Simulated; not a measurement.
System: TiH₂, space group Fm-3m (No. 225) (cell built by us, not taken from a database).

Starting cell:
```cif
data_structure
_symmetry_space_group_name_H-M 'P 1'
_symmetry_Int_Tables_number 1
_cell_length_a 3.1306
_cell_length_b 3.1306
_cell_length_c 3.1306
_cell_angle_alpha 59.996
_cell_angle_beta 59.996
_cell_angle_gamma 59.996
_cell_volume 21.69
loop_
_atom_site_label
_atom_site_type_symbol
_atom_site_fract_x
_atom_site_fract_y
_atom_site_fract_z
_atom_site_occupancy
Ti1 Ti 0.00000 0.00000 0.00000 1
H1 H 0.24999 0.24999 0.24999 1
H2 H 0.75001 0.75001 0.75001 1
```

Calculation: harmonic phonon frequencies at the zone centre with atoms at rest in the given cell, without the long-range term of polar modes, the three translations left out, imaginary frequencies are negative; plane waves with PAW datasets, Γ-centred k mesh. Level: PBE, no spin polarisation.

wave cutoff 420 eV; k mesh 18×18×18; occupations Fermi–Dirac; smearing width 0.15 eV; pressure 0 GPa; phonon method linear response.

What does the calculation give for the zone-centre optical phonon frequencies (the three acoustic modes are left out)?

No frequency is imaginary, so the structure is stable to these displacements (zone-boundary modes weren't tested here). The highest mode lies at 1286.3 cm⁻¹. The optical modes lie at 1100.3 (×3), 1286.2 (×3) cm⁻¹.

```csv
frequency (cm⁻¹)
1100.3
1100.5
1100.5
1286.2
1286.3
1286.3
```

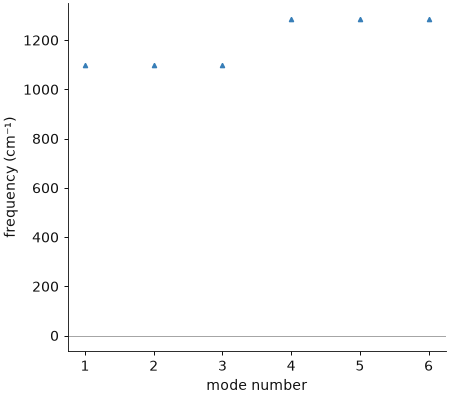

Limits of the calculation: metal sensitive to the k mesh.

Cost: the PBE phonon run behind this took 5.3 min of wall time on one thread of Arm Neoverse N1, with a peak memory of 1.5 GiB. Command: `dft run input.yaml --threads 1 --pin off --max-ram 2560MiB --backend cpu --events-out ev --progress --plain --runs-dir out`. The host was shared, so the time is rough. The program was a development build.
